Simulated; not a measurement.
## Energy of PtSe₂ along an even scaling of the cell

System: PtSe₂ (P-3m1, 3 atoms in the cell).
Method: Kohn-Sham DFT of a periodic cell, RPBE with D3(BJ), built-in PAW, no spin polarisation.

The 5 runs differ only in the geometry, by an even scaling of the cell at fixed fractional positions. The structure derives from an entry of the Crystallography Open Database.

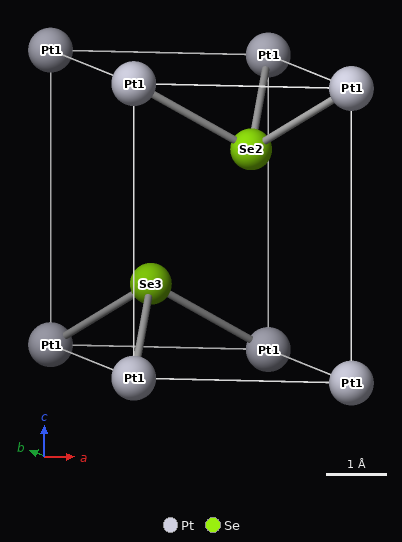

Figure 1. The structure of run 3 (ball-and-stick view of the cell of the calculation, seen slightly off an axis; atoms are numbered from 1 in the order of the input).

### Input of run 3
```yaml
crystal:
  lattice:
    - [3.6990059583, 0.0, 0.0]
    - [-1.8495029792, 3.2034331287, 0.0]
    - [0.0, 0.0, 5.028025822]
  atoms:
    - { symbol: Pt, position: [0.0, 0.0, 0.0] }
    - { symbol: Se, position: [0.6666666667, 0.3333333333, 0.75] }
    - { symbol: Se, position: [0.3333333333, 0.6666666667, 0.25] }
hamiltonian:
  xc: rpbe
  pseudopotentials: { kind: paw }
  dispersion: d3bj
kpoints:
  mp_grid: { grid: [8, 8, 5] }
scf:
  occupations: { method: fermi_dirac, width: 0.05 }
output:
  forces: true
  stress: true
  eigenvalues: true
```

Command:
```bash
dft run input.yaml --threads 2 --pin off --max-ram 5120MiB --backend cpu --events-out ev --progress --plain --runs-dir out
```

Run 2 differs from it as follows:
```diff
-    - [3.6990059583, 0.0, 0.0]
-    - [-1.8495029792, 3.2034331287, 0.0]
-    - [0.0, 0.0, 5.028025822]
+    - [3.6736695059, 0.0, 0.0]
+    - [-1.836834753, 3.1814911172, 0.0]
+    - [0.0, 0.0, 4.9935862081]
```

### Results, with one run withheld

| run | volume per atom (Å³) | free energy per atom, from the lowest run given (meV) | pressure (GPa) |
| --- | --- | --- | --- |
| 1 | 19.049 | 0.00 | −2.20 |
| 2 | 19.455 | ? | ? |
| 3 | 19.860 | 25.91 | −7.81 |
| 4 | 20.671 | 76.88 | −12.16 |
| 5 | 21.481 | 147.24 | −15.51 |

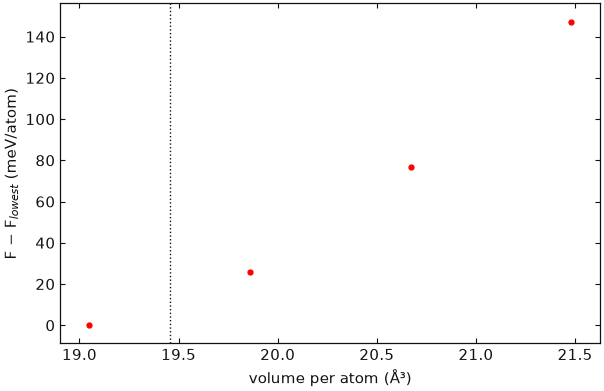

Figure 2. Free energy per atom of the runs given; the dotted line marks run 2.

What should run 2 give?

A quadratic polynomial in V^(−2/3) (the Birch–Murnaghan form), fitted to the 4 runs given, misses them by at most 0.13 meV per atom. With x = V^(−2/3) − 0.13468 Å⁻², it reads F = 46.564 − 13897 x + 9.8842e+05 x² (meV per atom). At run 2 it gives 9.59 meV per atom, and the run itself gives 9.42. The slope of the fit gives a pressure −dF/dV of −5.20 GPa there, and the run prints −5.18 GPa. The fit has no minimum inside this range.

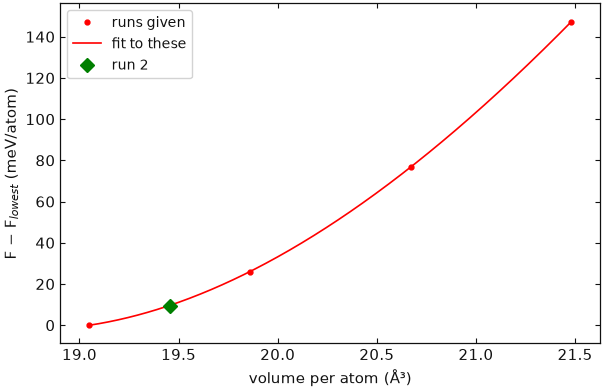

Figure 3. The fit and the withheld run.

### Output, shortened to warnings, some set-up lines, iterations and results (run 2)
```
Basis set: ecut = 420 eV, 1133 PW (Γ), exchange–correlation on 50×50×72 points (8 copies of the dense FFT grid, shifted against one another)
Symmetry: 12 space group operations
k-points: 40 of 320
Initial density: superposition of atomic densities (neutral atoms: chi_scale 0, normalization atom), corrected by the library's trained network
[...]
SCF iter   1: F=—  HF=-23494.379821 eV  |F-HF|=—  |Δ(HF+E_count)|=         —  Δρ=3.08e-3  dr2=2.85e-3  ethr=1.77e-3  ⟨swp⟩=6.0  Hψ=4738  notcnv=0
SCF iter   2: F=—  HF=-23494.382438 eV  |F-HF|=—  |Δ(HF+E_count)|=   2.62e-3  Δρ=6.96e-4  dr2=3.82e-4  ethr=5.70e-6  ⟨swp⟩=2.0  Hψ=2554  notcnv=0  defer=6
SCF iter   3: F=—  HF=-23494.382254 eV  |F-HF|=—  |Δ(HF+E_count)|=   1.84e-4  Δρ=2.80e-4  dr2=1.08e-4  ethr=7.64e-7  ⟨swp⟩=2.0  Hψ=2044  notcnv=0  defer=6
SCF iter   4: F=—  HF=-23494.382209 eV  |F-HF|=—  |Δ(HF+E_count)|=   4.60e-5  Δρ=7.29e-5  dr2=3.59e-6  ethr=2.16e-7  ⟨swp⟩=2.0  Hψ=2024  notcnv=0  defer=6
SCF iter   5: F=—  HF=-23494.382199 eV  |F-HF|=—  |Δ(HF+E_count)|=   9.55e-6  Δρ=2.02e-5  dr2=4.97e-7  ethr=7.18e-9  ⟨swp⟩=2.0  Hψ=2035  notcnv=0  defer=6
SCF iter   6: F=-23494.382199 eV  HF=-23494.382199 eV  |F-HF|=2.15e-8  |Δ(HF+E_count)|=   3.11e-8  Δρ=6.53e-6  dr2=1.94e-8  ethr=2.00e-10  ⟨swp⟩=6.3  Hψ=5288  notcnv=0
SCF 1 converged in 6 iterations: F = -23494.382199 eV  dr2 = 1.94e-8
SCF converged after 6 iterations
Free energy (F): -23494.382199 eV
Harris-Foulkes:  -23494.382199 eV  (|F-HF|=2.15e-8)
Internal energy: -23494.377220 eV  (E = F + TS)
E sigma→0 (E₀):  -23494.379710 eV
Entropy (-TS):   -0.004979 eV (-1.660 meV/atom)
Fermi energy:    14.354188 eV
--- Per-component energies (eV) ---
  E_band       = -918.664233
  E_kinetic    = 879.499939
  E_local      = -6660.702296  (includes V_loc(G=0)·N_el)
  E_nonlocal   = -994.919875
  E_hartree    = 3103.933688
  E_xc         = -473.246899
  E_vxc        = -502.459634  (∫ρ·V_xc dr)
  E_paw        = -13302.175147  (= ΣΔE_a)
  E_vpaw       = 152.052136  (= ΣTr[D̂ρ^β])
  E_aug_tail   = -0.000950  (compensation charges beyond the density's cutoff)
  E_ewald      = -6039.561060
  E_disp       = -6.618103  (pairwise vdW)
  E_core_change = -0.586519  (= ΣΔE_core)
  E_smearing   = -0.004979  (= −TS)
  E_closure    = 0.000000  (closes the sum)
  Σ components = -23494.382199   (vs F -23494.382199, Δ=0.00e0)
--- Forces (eV/Å), atoms counted from 1 ---
  atom   1  Pt    -0.00000000     0.00000000     0.00000000
  atom   2  Se    -0.00000000    -0.00000000    -0.89485908
  atom   3  Se     0.00000000     0.00000000     0.89485908
  max |Σ_I F_I| component: 1.11e-16 eV/Å
--- Stress (GPa, compression-positive) ---
       -4.623354      -0.000000      -0.000000
       -0.000000      -4.623354      -0.000000
       -0.000000      -0.000000      -6.294520
  P = ⅓ Tr σ = -5.1804 GPa (-51.804 kbar)
```

Notes: Points of doubt noted for this run: forces on files of another functional. Spin–orbit coupling is left out, which matters for Pt.

Time and hardware: 5 timed runs behind this (RPBE+D3(BJ) single point; inputs of 3 atoms) took 3 to 3.5 s of wall time each (median 3.2 s), on 2 threads of Arm Neoverse N1. The hosts were shared, so the times are rough. The program was a development build.
